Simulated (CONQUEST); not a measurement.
**A series of single points on NbTe₄**

System: NbTe₄ (P4cc, 10 atoms in the cell).
Method: Kohn-Sham DFT of a periodic cell, PBEsol, PseudoDojo NC PBEsol, no spin polarisation (CONQUEST 1.3).

The 7 runs differ only in the geometry, by an even scaling of the cell at fixed fractional positions. The structure derives from an entry of the Crystallography Open Database.

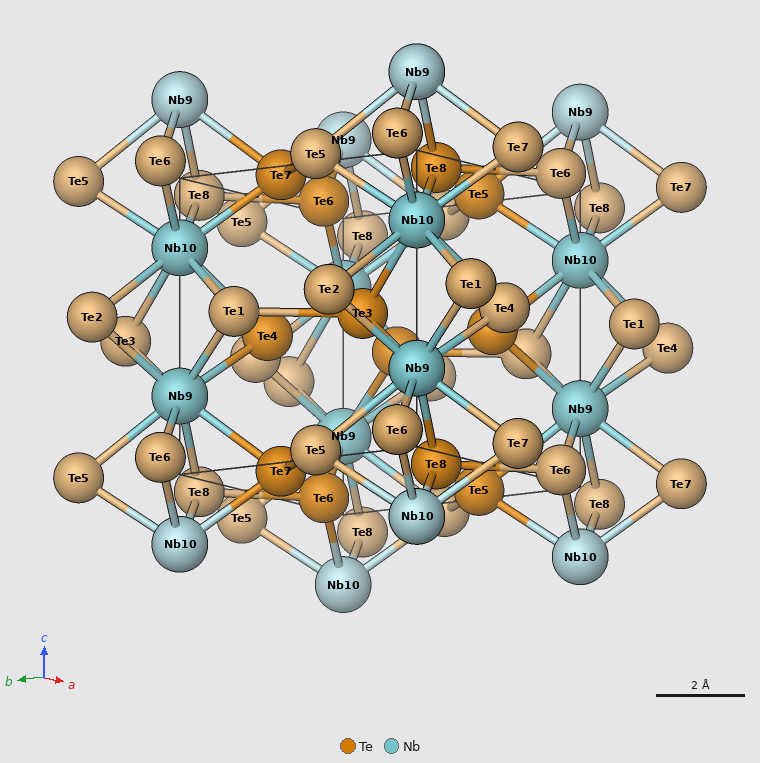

Figure 1. The structure of run 4 (ball-and-stick view of the cell of the calculation, seen at an oblique angle; neighbours outside the cell are drawn fainter; atoms are numbered from 1 in the order of the input).

## Input of run 4
```
IO.Title NbTe4
IO.Coordinates coords.dat
IO.FractionalAtomicCoords T
IO.Iprint 2
IO.Iprint_init 1
General.NumberOfSpecies 2
General.PseudopotentialType hamann
AtomMove.TypeOfRun static
AtomMove.FullStress T
Grid.PointsAlongX 64
Grid.PointsAlongY 64
Grid.PointsAlongZ 64
DM.SolutionMethod diagon
Diag.MPMesh T
Diag.GammaCentred T
Diag.MPMeshX 4
Diag.MPMeshY 4
Diag.MPMeshZ 4
Diag.kT 0.00183747
minE.SCTolerance 1e-6
SC.MaxIters 100
IO.AtomChargeOutput T
%block ChemicalSpeciesLabel
1 127.600 Te
2 92.910 Nb
%endblock
```

Command:
```bash
OMP_NUM_THREADS=1 Conquest
```

Lattice vectors (Å) and fractional positions of run 4:
```
   6.551000    0.000000    0.000000
   0.000000    6.551000    0.000000
   0.000000    0.000000    6.847000
Te  0.856000  0.672200  0.500000
Te  0.672200  0.144000  0.500000
Te  0.144000  0.327800  0.500000
Te  0.327800  0.856000  0.500000
Te  0.856000  0.327800  0.000000
Te  0.672200  0.856000  0.000000
Te  0.144000  0.672200  0.000000
Te  0.327800  0.144000  0.000000
Nb  0.000000  0.000000  0.265000
Nb  0.000000  0.000000  0.765000
```

Run 6 has the same physical settings and fractional positions; its lattice vectors (Å) are:
```
   6.637207    0.000000    0.000000
   0.000000    6.637207    0.000000
   0.000000    0.000000    6.937102
```

## Results, with one run withheld

| run | volume per atom (Å³) | free energy per atom, from the lowest run given (meV) | pressure (GPa) |
| --- | --- | --- | --- |
| 1 | 27.621 | 27.10 | 5.20 |
| 2 | 28.209 | 11.54 | 3.28 |
| 3 | 28.797 | 2.65 | 1.57 |
| 4 | 29.384 | 0.00 | −0.06 |
| 5 | 29.972 | 2.68 | −1.47 |
| 6 | 30.560 | ? | ? |
| 7 | 31.147 | 22.31 | −3.92 |

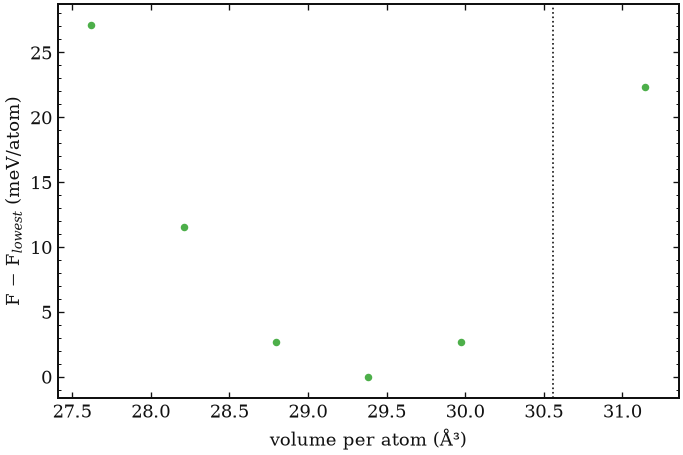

Figure 2. Free energy per atom of the runs given; the dotted line marks run 6.

Fit the runs given and predict run 6.

A cubic polynomial in V^(−2/3) (the Birch–Murnaghan form), fitted to the 6 runs given, misses them by at most 0.05 meV per atom. With x = V^(−2/3) − 0.10558 Å⁻², it reads F = 0.37273 + 1504.4 x + 1.3948e+06 x² + 2.6578e+06 x³ (meV per atom). At run 6 it gives 10.31 meV per atom, and the run itself gives 10.27. The slope of the fit gives a pressure −dF/dV of −2.70 GPa there, and the run prints −2.65 GPa. The fit has its minimum at 29.374 Å³ per atom, where V d²F/dV² gives 74.4 GPa. Cell shape and fractional positions are held, so this is the stiffness under even scaling; the relaxed bulk modulus wasn't computed.

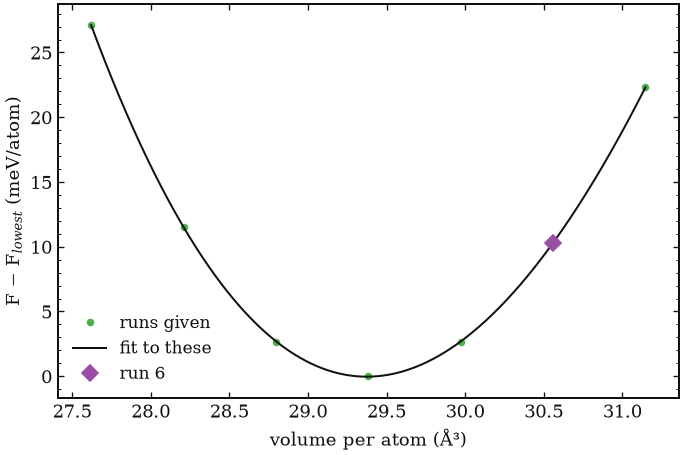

Figure 3. The fit and the withheld run.

## Some lines of the output (run 6)
```
[...]
          DFT Total Energy                 :      -961.919892909264831 Ha
          Free Energy (E-TS)               :      -961.923551338089169 Ha
          DFT Total Energy                 :      -961.921412715091492 Ha
          Free Energy (E-TS)               :      -961.923456165503922 Ha
          DFT Total Energy                 :      -961.921844770245571 Ha
          Free Energy (E-TS)               :      -961.923424070624833 Ha
          DFT Total Energy                 :      -961.922110456259588 Ha
          Free Energy (E-TS)               :      -961.923423706110725 Ha
          DFT Total Energy                 :      -961.922110205930153 Ha
          Free Energy (E-TS)               :      -961.923423705550476 Ha
          DFT Total Energy                 :      -961.922111480192143 Ha
      | Free Energy as E-TS      =      -961.923423705550476 Ha
      |* DFT total energy        =      -961.922111480192143 Ha
    force: Average pressure:     -2.64931531 GPa
```

Notes: With a small basis of atomic orbitals these values can differ much from converged plane-wave results.

Timing: 7 timed runs behind this (PBEsol equation of state) needed 2.1 to 2.4 min of wall time each (median 2.2 min), on one thread of Intel Xeon Platinum 8488C (Sapphire Rapids). The hosts were shared, so the times are rough.
